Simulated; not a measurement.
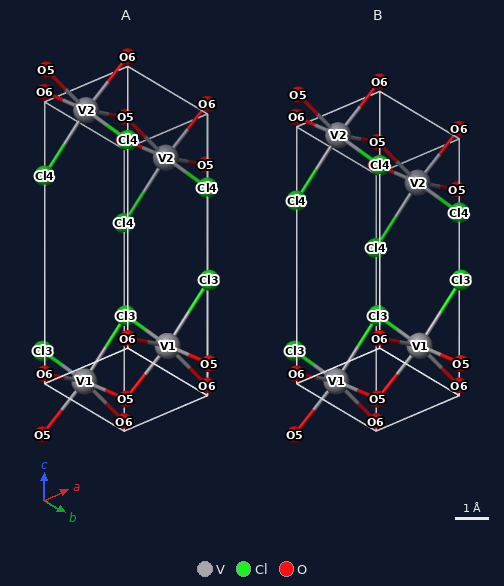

Two geometries of solid VClO (built on the VClO-type type): one is the relaxed structure, the other was perturbed away from it. Style: ball-and-stick. Shown: the cell of the calculation, from a free direction.

Computed with DFT PBE+U, scalar-relativistic, plane waves, PAW. Set-up: plane-wave cutoff 420 eV; k-point mesh 6 × 6 × 2; occupations gaussian; smearing width 0.05 eV; U V 3.25 eV; collinear spin.

Which one is perturbed?

Structure A is the perturbed one. The volume is changed by +9.9 %. The cell's shape and the atoms are relaxed at that volume. Cell: a 3.371 → 3.373 Å (0.0 %), b 3.809 → 3.814 Å (+0.1 %), c 9.195 → 10.089 Å (+9.7 %). Volume +9.9 %. The largest moves relative to the cell, 0.26 Å, are those of Cl3 and Cl4. Cl4 goes along +c. Largest moves by element: Cl 0.26 Å, V 0.09 Å, O 0.03 Å. The space group stays Pmmn (No. 59). The energy changes by less than 1 meV per atom. The absolute magnetisation stays at 4.21 μB per cell. The gap on the k-mesh: 1.75 eV before, 1.76 eV after.

Limits of the set-up: without a dispersion correction the spacing of layers or molecules that only dispersion holds together is unreliable.

Of two timed runs behind this (PBE+U fixed-volume relaxation; inputs of 6 atoms), the shorter took 50 s of wall time and the longer 72 s, on 4 threads of Arm Neoverse N1. Launch command: `dft run input.yaml --threads 4 --pin off --max-ram 7168MiB --backend cpu --events-out ev --progress --plain --runs-dir out`. The hosts were shared, and the program was a development build.
